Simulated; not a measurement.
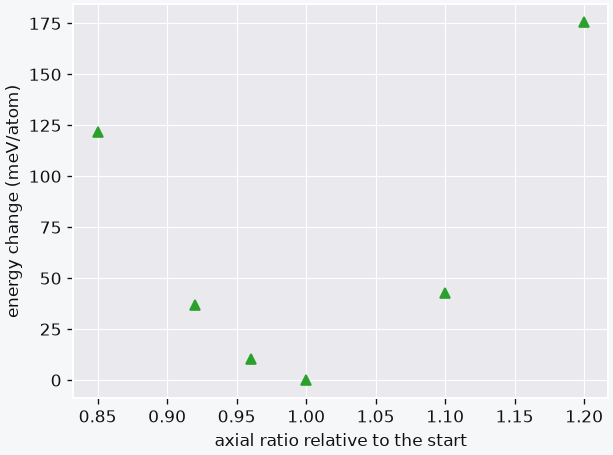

Plotted: energy change against relative axial ratio for Sc₂CCl₂, space group P-3m1 (No. 164).

The given structure:
```xyz
5
Lattice="3.4439 0.0000 0.0000 -1.7220 2.9825 0.0000 0.0000 0.0000 10.0712" Properties=species:S:1:pos:R:3 pbc="T T T"
Sc    1.7220    0.9942    6.2657
Sc    0.0000    1.9884    3.8055
C     0.0000    0.0000    5.0356
Cl    1.7220    0.9942    2.1401
Cl    0.0000    1.9884    7.9311
```

Method: deformation of a crystal at fixed volume, lengths along the axis scaled against those across it, fractional coordinates fixed, by plane-wave density functional theory with PAW datasets, free energies less that of the undisturbed cell; scalar-relativistic. Level: PBEsol, no spin polarisation.

wave cutoff 420 eV; k mesh 12×12×4; occupations Gaussian; smearing width 0.05 eV; k shift (0, 0, 0) (mesh steps); start as given; path axial; axis direction (0, 0, 1) (Cartesian unit vector).

The point at relative axial ratio 1.05 is left out of the plot. What does the calculation give there?

```
axial ratio relative to the start  energy change (meV/atom)
                             1.05                         9
```

Keep in mind: reference crystal is not relaxed; the atomic fractions, and in a volume scan the shape, are frozen while scaling, which makes layered, chain and framework solids too stiff.

Cost: 7 of the runs behind this (PBEsol single point; inputs of 5 atoms) took 11 to 13 s of wall time each (median 12 s), on one thread (processor not recorded). Launch command: `dft run input.yaml --threads 1 --pin off --max-ram 1228MiB --backend cpu --events-out ev --progress --plain --runs-dir out`. The program was a development build.
